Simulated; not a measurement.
## Energy of GdIn3 along an even scaling of the cell

System: GdIn3 (4 atoms in the cell).
Method: Kohn-Sham DFT of a periodic cell, PBEsol, all-electron LAPW, scalar-relativistic, spin-polarised.

The 7 runs differ only in the geometry, by an even scaling of the cell at fixed fractional positions. The structure derives from a Materials Project entry.

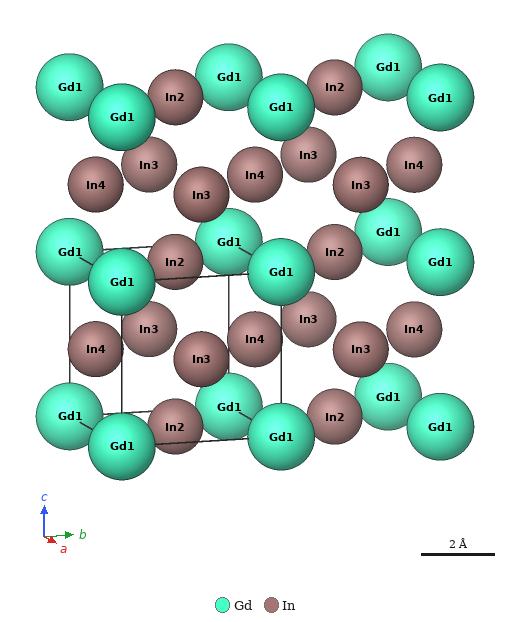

Figure 1. The structure of run 4 (spheres-only view of the cell of the calculation, repeated 1 × 2 × 2, seen slightly off an axis; atoms are numbered from 1 in the order of the input). An atom can appear more than once, as a periodic image.

### Input of run 4
```yaml
crystal:
  lattice:
    - [4.63934027, 0.0, 0.0]
    - [0.0, 4.63934027, 0.0]
    - [0.0, 0.0, 4.63934027]
  atoms:
    - { symbol: Gd, position: [0.0, 0.0, 0.0], spin: 7.0 }
    - { symbol: In, position: [0.5, 0.5, 0.0] }
    - { symbol: In, position: [0.0, 0.5, 0.5] }
    - { symbol: In, position: [0.5, 0.0, 0.5] }
kpoints:
  mp_grid: { grid: [6, 6, 6] }
scf:
  occupations: { method: fermi_dirac, width: 0.05 }
hamiltonian:
  xc: pbesol
  pseudopotentials: { kind: all_electron, lapw: { basis_error: 0.001 } }
magnetization:
  spin_polarized: true
output:
  forces: true
  stress: true
  eigenvalues: true
```

Command:
```bash
dft run input.yaml --threads 4 --pin off --max-ram 12288MiB --backend cpu --events-out ev --progress --plain --runs-dir out
```

Run 3 differs from it as follows:
```diff
-    - [4.63934027, 0.0, 0.0]
-    - [0.0, 4.63934027, 0.0]
-    - [0.0, 0.0, 4.63934027]
+    - [4.6082028199, 0.0, 0.0]
+    - [0.0, 4.6082028199, 0.0]
+    - [0.0, 0.0, 4.6082028199]
```

### Results, with one run withheld

| run | volume per atom (Å³) | free energy per atom, from the lowest run given (meV) | pressure (GPa) |
| --- | --- | --- | --- |
| 1 | 23.466 | 2.88 | 1.63 |
| 2 | 23.965 | 0.00 | 0.25 |
| 3 | 24.464 | ? | ? |
| 4 | 24.964 | 6.01 | −2.08 |
| 5 | 25.463 | 14.04 | −3.05 |
| 6 | 25.962 | 24.89 | −3.90 |
| 7 | 26.462 | 38.24 | −4.64 |

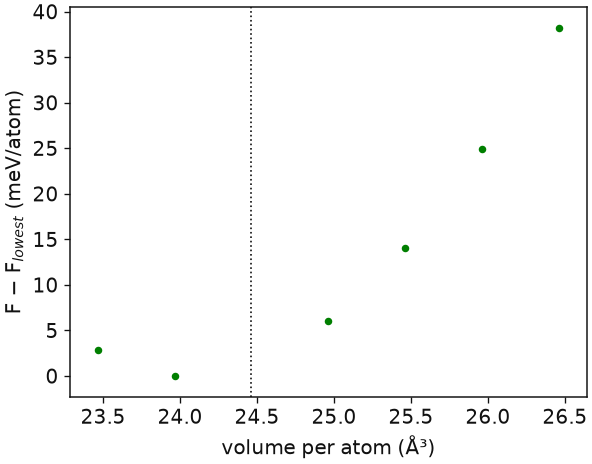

Figure 2. Free energy per atom of the runs given; the dotted line marks run 3.

What should run 3 give?

A cubic polynomial in V^(−2/3) (the Birch–Murnaghan form), fitted to the 6 runs given, misses them by at most 0.01 meV per atom. With x = V^(−2/3) − 0.11693 Å⁻², it reads F = 6.63 − 4357.9 x + 6.9878e+05 x² + 2.874e+06 x³ (meV per atom). At run 3 it gives 1.19 meV per atom, and the run itself gives 1.20. The slope of the fit gives a pressure −dF/dV of −0.99 GPa there, and the run prints −0.99 GPa. The fit has its minimum at 24.059 Å³ per atom, where V d²F/dV² gives 61.8 GPa: the bulk modulus at this level, since symmetry fixes the shape and the positions.

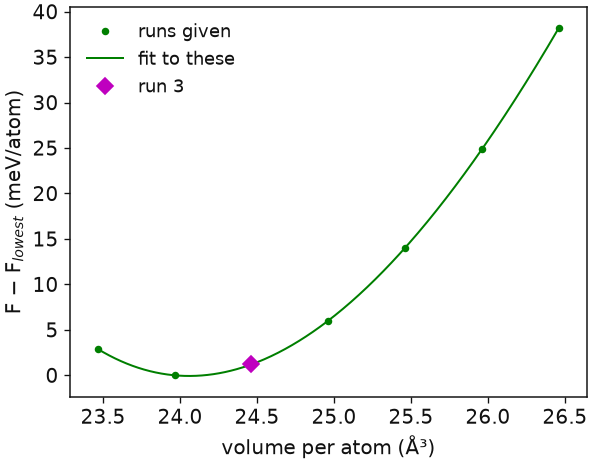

Figure 3. The fit and the withheld run.

### Output, shortened to warnings, some set-up lines, iterations and results (run 3)
```
Basis set: ecut = 187.43457747058315 eV, 587 PW (Γ), exchange–correlation at level 2
Symmetry: 48 space group operations
k-points: 20 of 216
Initial density: superposition of atomic densities (chi_scale 0.1, normalization cell, long waves kept (reshape's long-wave potential 0.00 eV rms))
[...]
SCF iter   1: F=—  HF=-786512.064020 eV  |F-HF|=—  |Δ(HF+E_count)|=         —  Δρ=7.34e-3 (↑7.34e-3 ↓5.92e-3)  dr2=5.10e-1  dr2_m=1.61e-3  M=7.005 μB ∫|m|=7.200 μB  β_m=0.30  …
SCF iter   2: F=—  HF=-786511.783099 eV  |F-HF|=—  |Δ(HF+E_count)|=   2.81e-1  Δρ=5.00e-3 (↑5.00e-3 ↓4.33e-3)  dr2=2.16e-1  dr2_m=9.81e-4  M=7.036 μB ∫|m|=7.210 μB  β_m=0.39  …
SCF iter   3: F=—  HF=-786511.743546 eV  |F-HF|=—  |Δ(HF+E_count)|=   3.96e-2  Δρ=3.23e-3 (↑3.23e-3 ↓2.85e-3)  dr2=1.05e-1  dr2_m=1.76e-4  M=7.033 μB ∫|m|=7.207 μB  β_m=0.45  …
SCF iter   4: F=—  HF=-786511.754765 eV  |F-HF|=—  |Δ(HF+E_count)|=   1.12e-2  Δρ=1.87e-3 (↑1.87e-3 ↓1.72e-3)  dr2=3.62e-2  dr2_m=1.84e-5  M=7.029 μB ∫|m|=7.203 μB  β_m=0.51  …
SCF iter   5: F=—  HF=-786511.759336 eV  |F-HF|=—  |Δ(HF+E_count)|=         —  Δρ=1.15e-3 (↑1.15e-3 ↓1.09e-3)  dr2=1.47e-2  dr2_m=2.99e-5  M=7.024 μB ∫|m|=7.195 μB  β_m=0.75  …
SCF iter   6: F=—  HF=-786511.762976 eV  |F-HF|=—  |Δ(HF+E_count)|=   3.64e-3  Δρ=1.97e-4 (↑1.67e-4 ↓1.97e-4)  dr2=1.57e-4  dr2_m=2.51e-6  M=7.013 μB ∫|m|=7.176 μB  β_m=0.78  …
SCF iter   7: F=—  HF=-786511.762834 eV  |F-HF|=—  |Δ(HF+E_count)|=   1.43e-4  Δρ=7.91e-5 (↑7.91e-5 ↓7.45e-5)  dr2=2.18e-5  dr2_m=1.17e-7  M=7.013 μB ∫|m|=7.175 μB  β_m=0.89  …
SCF iter   8: F=—  HF=-786511.762850 eV  |F-HF|=—  |Δ(HF+E_count)|=   1.58e-5  Δρ=2.85e-5 (↑2.85e-5 ↓2.75e-5)  dr2=3.83e-6  dr2_m=5.92e-9  M=7.013 μB ∫|m|=7.175 μB  β_m=0.95  …
SCF iter   9: F=—  HF=-786511.762852 eV  |F-HF|=—  |Δ(HF+E_count)|=   2.41e-6  Δρ=6.74e-6 (↑5.43e-6 ↓6.74e-6)  dr2=2.59e-7  dr2_m=3.81e-9  M=7.013 μB ∫|m|=7.175 μB  β_m=0.97  …
SCF iter  10: F=—  HF=-786511.762852 eV  |F-HF|=—  |Δ(HF+E_count)|=   3.25e-7  Δρ=3.16e-6 (↑2.22e-6 ↓3.16e-6)  dr2=5.19e-8  dr2_m=1.12e-9  M=7.014 μB ∫|m|=7.175 μB  β_m=0.99  …
SCF iter  11: F=-786511.762852 eV  HF=-786511.762852 eV  |F-HF|=1.79e-8  |Δ(HF+E_count)|=   5.45e-8  Δρ=1.63e-6 (↑9.91e-7 ↓1.63e-6)  dr2=1.66e-8  dr2_m=1.79e-10  M=7.014 μB …
SCF 1 converged in 11 iterations: F = -786511.762852 eV  dr2 = 1.66e-8
SCF converged after 11 iterations
Magnetization: 7.0136 μB (52.0068 up, 44.9932 down)
Absolute magnetization: 7.1755 μB (∫|ρ↑−ρ↓|)
Spin contamination: 0.0760 ħ² per cell (⟨S²⟩ above its minimum at these occupations)
Per-site moments (μB) at R_I (Å): [(7.037489394141524, 1.662279115386237), (-0.01663840344457057, 1.5962122990927168), (-0.01663840344457057, 1.5962122990927168), (-0.01663840344457057, 1.5962122990927168)]
Free energy (F): -786511.762852 eV
Harris-Foulkes:  -786511.762852 eV  (|F-HF|=1.79e-8)
Internal energy: -786511.750463 eV  (E = F + TS)
E sigma→0 (E₀):  -786511.756658 eV
Entropy (-TS):   -0.012389 eV (-3.097 meV/atom)
Fermi energy:    15.788669 eV
--- Per-component energies (eV) ---
  E_band       = -4217.263489
  E_kinetic    = 836925.422967
  E_xc         = -19540.977464
  E_electrostatic = -1603896.195966  (all electrons and nuclei)
  E_smearing   = -0.012389  (= −TS)
  E_closure    = 0.000000  (closes the sum)
  E_atoms      = -786486.394793  (free atoms, spherical and without spin; not in F)
  Σ components = -786511.762852   (vs F -786511.762852, Δ=0.00e0)
  Basis errors (estimates in eV, not in F): energy 2.3e-4 per atom: plane waves 1.9e-4 (1.0e-4 summed), levels above the bands 2.0e-58, relativity 7.1e-8, radial functions 3.4e-5, core shells 3.4e-8; eigenvalues (radial functions only) 1.3e-6; not estimated: angular momenta, meshes, grids; target …
--- Forces (eV/Å), atoms counted from 1 ---
  atom   1  Gd    -0.00000000     0.00000000    -0.00000000
  atom   2  In    -0.00000000    -0.00000000     0.00000000
  atom   3  In     0.00000000     0.00000000    -0.00000000
  atom   4  In    -0.00000000     0.00000000    -0.00000000
  max |Σ_I F_I| component: 1.00e-30 eV/Å
--- Stress (GPa, compression-positive) ---
       -0.985729       0.000000       0.000000
        0.000000      -0.985729       0.000000
        0.000000       0.000000      -0.985729
  P = ⅓ Tr σ = -0.9857 GPa (-9.857 kbar)
```

Notes: Points of doubt noted for this run: open f shell may end high.

Timing: 7 timed runs behind this (PBEsol single point; inputs of 4 atoms) took 15 to 17 s of wall time each (median 16 s), on 4 threads of Arm Neoverse V2. The hosts were shared with other jobs. The program was a development build.
